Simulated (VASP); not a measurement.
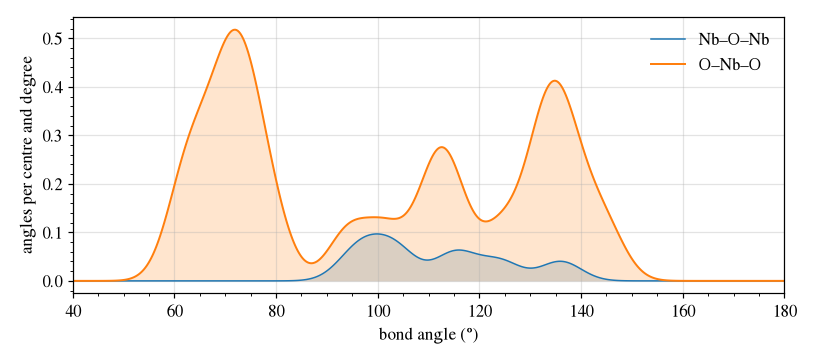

Bond-angle distributions computed from the structure of Nb₂O₅; each angle is a Gaussian of σ = 4.0°. Bonds counted: Nb–O up to 2.45 Å. It is based on the end point of a relaxation with VASP, VASP Kohn-Sham DFT of a periodic cell, PBE with D3, VASP PAW PBE potentials, recommended.

### Give the groups of angles for each curve.

Nb–O–Nb: 95–104° (1.4 per centre); 115–124° (1 per centre); 136° (0.4 per centre)
O–Nb–O: 62–79° (9 per centre); 94–115° (5 per centre); 124–145° (7 per centre)

The structure has space group C2 (No. 5); other forms of this composition would give other results.

Timing: the PBE+D3 cell relaxation behind this (7 atoms in its input) took 32 min on one MPI rank of Intel Xeon Platinum 8488C (Sapphire Rapids). The host was shared with other jobs, which can slow a run.
